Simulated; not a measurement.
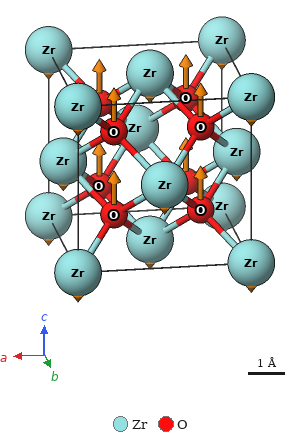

The lowest optical mode of a crystal of ZrO₂ relaxed at 16 GPa, space group Fm-3m (No. 225), at the zone centre. The orange arrows give the relative displacements of the atoms. The picture is a ball-and-stick view of the conventional cell (4 times the calculation's cell), seen from a free direction. Lengths and directions refer to the drawn axes.

Level of theory: DFT PBEsol, scalar-relativistic, plane waves, PAW.

The input:
```yaml
crystal:
  lattice:
    - [0.0, 2.4853383291, 2.4853383291]
    - [2.4853383291, 0.0, 2.4853383291]
    - [2.4853383291, 2.4853383291, 0.0]
  atoms:
    - { symbol: Zr, position: [0.0, 0.0, 0.0] }
    - { symbol: O, position: [0.25, 0.25, 0.25] }
    - { symbol: O, position: [0.75, 0.75, 0.75] }
basis:
  ecutwfc: 420
kpoints:
  mp_grid: { grid: [8, 8, 8] }
hamiltonian:
  xc: pbesol
scf:
  occupations: { method: fixed }
output:
  eigenvalues: true
phonons:
  method: dfpt
  dielectric: true
  rigid_motions: translations
  eigenvectors: true
```

Run as
```bash
dft run input.yaml --threads 1 --pin off --max-ram 3072MiB --backend cpu --events-out ev --progress --plain --runs-dir out
```

Frequencies are those without the non-analytic (LO–TO) term.

Is this crystal at a minimum with respect to the drawn distortion?

Answer. Yes: this softest mode has a real frequency, and so have all others here. That speaks for this wave vector alone: the rest of the zone isn't judged here. This is the T₁u mode (triply degenerate; one member of the set is drawn) at 38.1 meV, the lowest optical level, infrared-active by symmetry. The O sublattice moves against the Zr sublattice, along c; the kinetic energy is shared as O 74 %, Zr 26 %. Its infrared intensity is 97 (D/Å)²/amu for the set. The value is the transverse one; the longitudinal partner lies at 694 cm⁻¹.

Timing: the PBEsol phonon run behind this took 6.9 s of wall time on one thread of AMD EPYC 9R45 (Zen 5), with a peak memory of 0.56 GiB. The host was shared, and the program was a development build.
